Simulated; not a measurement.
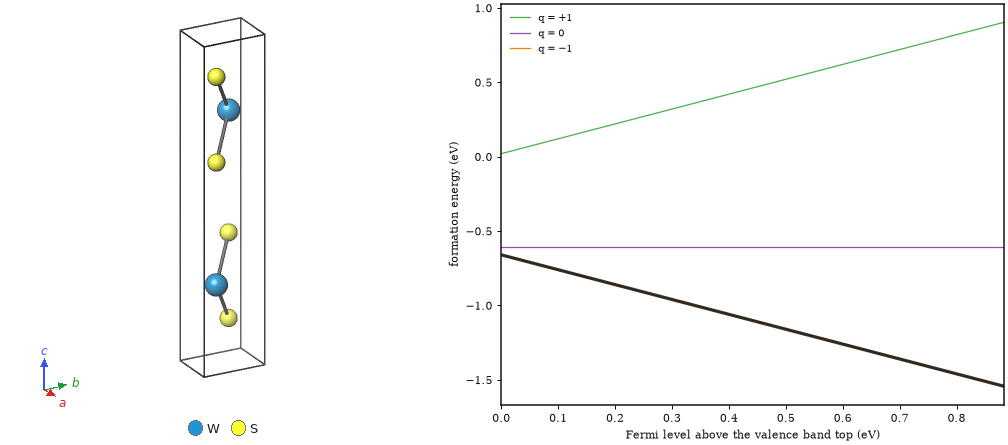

Plotted: formation energy of each charge state against the Fermi level for substitution (removed W, added Ta) in WS₂. The thick line follows the lowest charge state; the axis spans the host's computed gap. The cell is drawn beside the plot.

The given structure:
```
CELL_PARAMETERS angstrom
3.15410 0.00000 0.00000
-1.57700 2.73150 0.00000
0.00000 0.00000 12.14480
ATOMIC_POSITIONS crystal
W 0.33333 0.66667 0.75000
W 0.66667 0.33333 0.25000
S 0.33333 0.66667 0.12030
S 0.66667 0.33333 0.62030
S 0.33333 0.66667 0.37970
S 0.66667 0.33333 0.87970
```

Method: charge states of a point defect in a periodic supercell, each relaxed, energies over the elements' standard states with the Fermi level at the host's valence band top, point-charge and potential alignment terms added, no band filling term, levels over that top; plane waves with PAW datasets; energies extrapolated to zero smearing. Level: PBE with D3(BJ), allowed.

host atoms in supercell 42; wave cutoff 420 eV; k mesh 2×2×2; occupations Gaussian; smearing width 0.01 eV; k shift (0, 0, 0) (mesh steps); start displacement 0 Å; defect kind substitution; removed element W; added element Ta; defect place (0.3333, 0.6667, 0.75) (fraction of the host cell vector); host gap 0.884 eV; static dielectric xx yy zz (14.17, 14.17, 6.65).

Q: At which Fermi levels does the stable charge change?

A: Of the charges run, −1 is the lowest at every Fermi level in the gap, so no transition level between them lies inside it.

Q: Which charge is stable in p-type, intrinsic and n-type conditions?

A: Of the charges run, the lowest is −1 at the valence band top, −1 at mid-gap and −1 at the conduction band bottom, 0.88 eV higher.

Q: What is the formation energy at mid-gap?

A: With the Fermi level at mid-gap the formation energy is −1.1 eV against the elements' standard states.

Keep in mind: charged cell in a neutralising background; coarse k mesh; fractional moment from partly filled bands; narrow smearing for a metal; potential alignment in doubt; small supercell; symmetry that the supercell leaves at the site kept.

Wall-clock times with 42 atoms in the input: PBE+D3(BJ) single point, 20 s; PBE+D3(BJ) relaxation (3 runs), 51 s to 3.1 min each. They ran on 4 threads of Arm Neoverse V1. Launch command: `dft run input.yaml --threads 4 --pin off --max-ram 6144MiB --backend cpu --events-out ev --progress --plain --runs-dir out`. The times give a sense of scale, and aren't a controlled comparison. The machines were shared, so the times are rough. The program was a development build.
